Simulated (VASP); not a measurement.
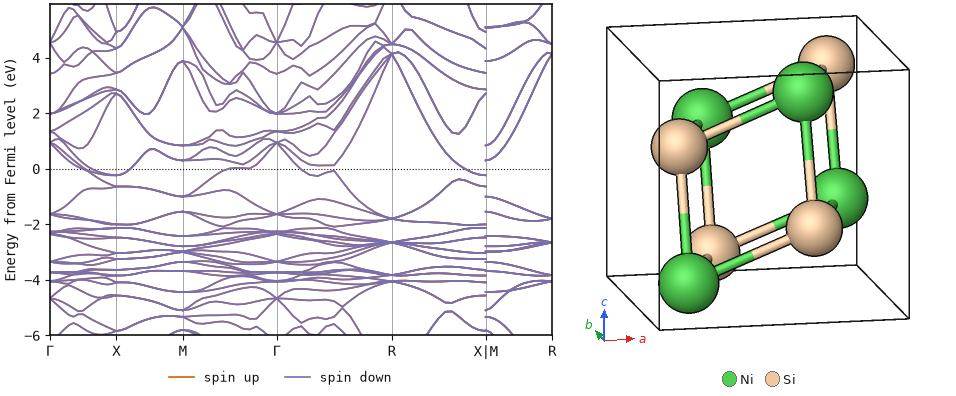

Write a caption that states what the plot shows.

Band structure of NiSi, space group P2_13 (No. 198), 8 atoms in the cell (cubic a = 4.504 Å), beside the structure. Level of theory: PBE, VASP PAW PBE potentials, release 64 (Ni, Si), collinear spin, ferromagnetic start that ends with little or no moment, no spin-orbit coupling, 5×5×5 k mesh, 600 eV cutoff, Fermi-Dirac smearing of 0.05 eV; code VASP 6.6.1. Energies are counted from the Fermi level.

A metal: bands cross the Fermi level along this path. At Γ the nearest levels lie 1.63 eV below and 0.94 eV above the Fermi level.

The k mesh is thin for a metal, so its Fermi level is uncertain by some hundredths of an eV. The cell is a database's computed one. Bands are joined in order of energy, so crossings between the computed points show as kinks or gaps.

The PBE band structure behind this (8 atoms in its input) needed 3.5 min of wall time on one MPI rank of Intel Xeon 6975P-C (Granite Rapids). The command was `mpirun -np 1 vasp_std > vasp.out`. The host was shared, so the time is rough.
